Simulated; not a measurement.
C (8 atoms in the cell), run with an electronic-structure code.

```
crystal:
  lattice:
    - [0.86065057, 0.49689684, 12.58327182]
    - [-0.86065057, 0.49689684, 12.58327182]
    - [0.0, -0.99379368, 12.58327182]
  atoms:
    - { symbol: C, position: [0.2323152896, 0.2323152896, 0.2323152896] }
    - { symbol: C, position: [0.7676847104, 0.7676847104, 0.7676847104] }
    - { symbol: C, position: [0.101013747, 0.101013747, 0.101013747] }
    - { symbol: C, position: [0.898986253, 0.898986253, 0.898986253] }
    - { symbol: C, position: [0.0339146845, 0.0339146845, 0.0339146845] }
    - { symbol: C, position: [0.9660853155, 0.9660853155, 0.9660853155] }
    - { symbol: C, position: [0.3672456232, 0.3672456232, 0.3672456232] }
    - { symbol: C, position: [0.6327543768, 0.6327543768, 0.6327543768] }
basis:
  ecutwfc: 420
kpoints:
  mp_grid: { grid: [18, 18, 18] }
hamiltonian:
  xc: pbesol
scf:
  occupations: { method: gaussian, width: 0.1 }
  max_iter: 50
output:
  forces: true
  eigenvalues: true
  stress: true
```

Run as:
```bash
dft run input.yaml --threads 2 --pin off --max-ram 5120MiB --backend cpu --events-out ev --progress --plain --runs-dir out
```

### What does the convergence history look like?

The run converged; it took 12 iterations. The residual comes down, with one marked jump up, by a factor of about 5, at step 4. The input holds a fault (a lattice far too small). The SCF closed all the same, which doesn't make the results meaningful for the real system.

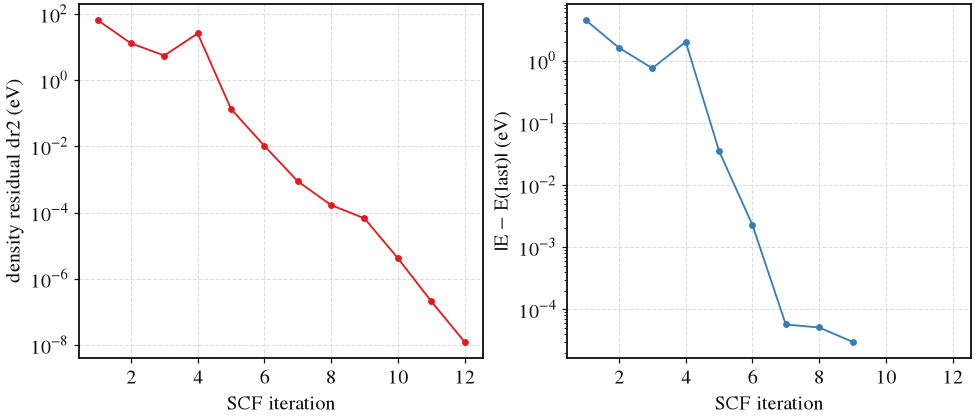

SCF iterations of a calculation: density residual dr2, distance of the Harris–Foulkes energy from its last value. Energy differences below 3 × 10⁻⁶ eV aren't drawn. The starting density is a sum of atomic densities corrected by a trained network.

The run behind this (8 atoms in its input) needed 27 s of wall time on 2 threads of Arm Neoverse V1, with a peak memory of 0.59 GiB. The host was shared, and the program was a development build.
